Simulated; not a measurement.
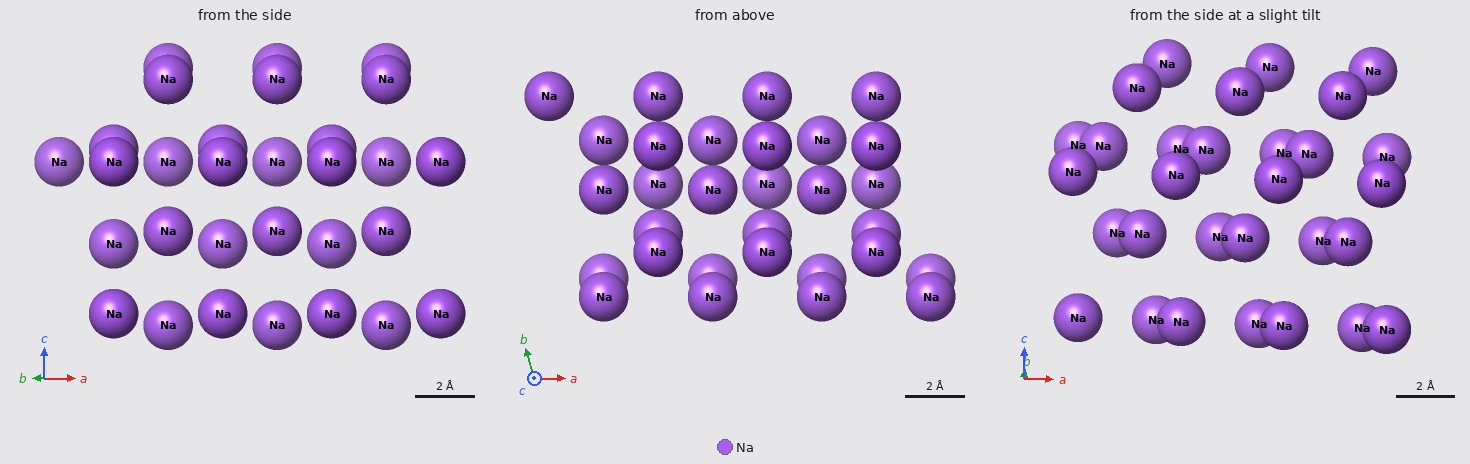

A spheres-only picture of a periodic slab, seen from the side, from above and from the side at a slight tilt. The surface normal points up in side views; the vacuum is left out. 3×1 cells are drawn in the plane, with atoms at the edges repeated.

The cell holds 8 Na. The slab was cut from bulk Na (P6_3/mmc).

> How thick is it?

About 9 Å from the lowest to the highest atom.

> Which crystal face is exposed?

(1 0 1).

Results below were computed with DFT PBEsol, scalar-relativistic, plane waves, PAW; the settings were plane waves up to 420 eV, Brillouin-zone sampling on a 10×5×1 mesh, Gaussian smearing of 0.1 eV, no spin polarisation.

> How large is the work function at the top and at the bottom?

2.85 eV on both faces.

Provenance: a measured structure from the Crystallography Open Database, from which, or from its relaxed cell, a slab was cut. The atoms were relaxed in a fixed cell with the program, DFT PBEsol, scalar-relativistic, plane waves, PAW.

Time and hardware: the PBEsol relaxation behind this (8 atoms in its input) took 2 min of wall time on one thread of Intel Xeon Platinum 8375C (Ice Lake), with a peak memory of 0.9 GiB. The host was shared with other jobs. The program was a development build.
